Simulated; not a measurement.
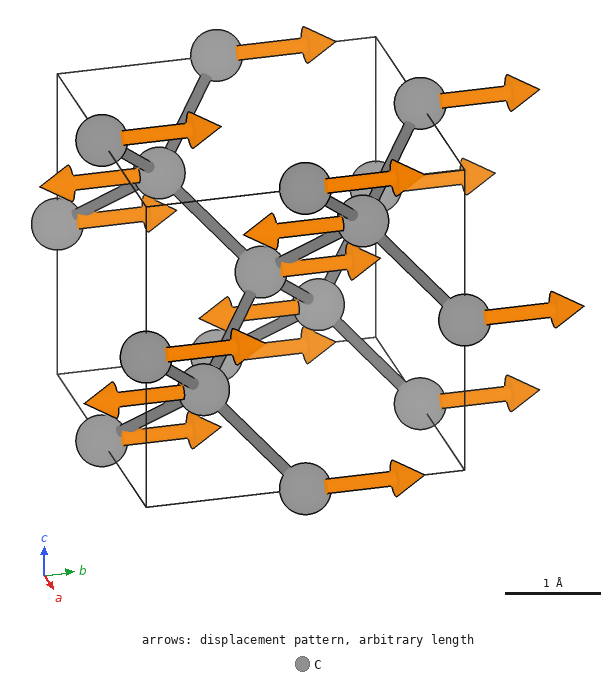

The lowest optical mode of a crystal of C relaxed at 22 GPa, space group Fd-3m (No. 227), at the zone centre. The orange arrows are the displacements of the atoms (eigenvector over the root of the mass), of arbitrary overall length and sign. Style: ball-and-stick. Shown: the conventional cell (4 times the calculation's cell), from a free direction. Lengths and directions refer to the drawn axes.

Theory: DFT PBEsol, scalar-relativistic, plane waves, PAW. Settings: plane-wave cutoff 420 eV; k-point mesh 12 × 12 × 12; occupations fixed; target pressure 22 GPa; no spin polarisation.

Frequencies are those without the non-analytic (LO–TO) term.

Is the structure stable against all modes at this point?

Answer. Yes: this softest mode has a real frequency, and so have all others here. That speaks for this wave vector alone: the rest of the zone isn't judged here. This is the T₂g mode (triply degenerate; one member of the set is drawn) at 1367 cm⁻¹, the only optical level, Raman-active by symmetry. All motion is along b; atoms of one kind move against one another, with no net shift of their sublattice.

Time and hardware: the PBEsol phonon run behind this took 19 s (wall time) on one thread of Intel Xeon Platinum 8488C (Sapphire Rapids), with a peak memory of 0.52 GiB. Launch command: `dft run input.yaml --threads 1 --pin off --max-ram 3072MiB --backend cpu --events-out ev --progress --plain --runs-dir out`. The host was shared with other jobs. The program was a development build.
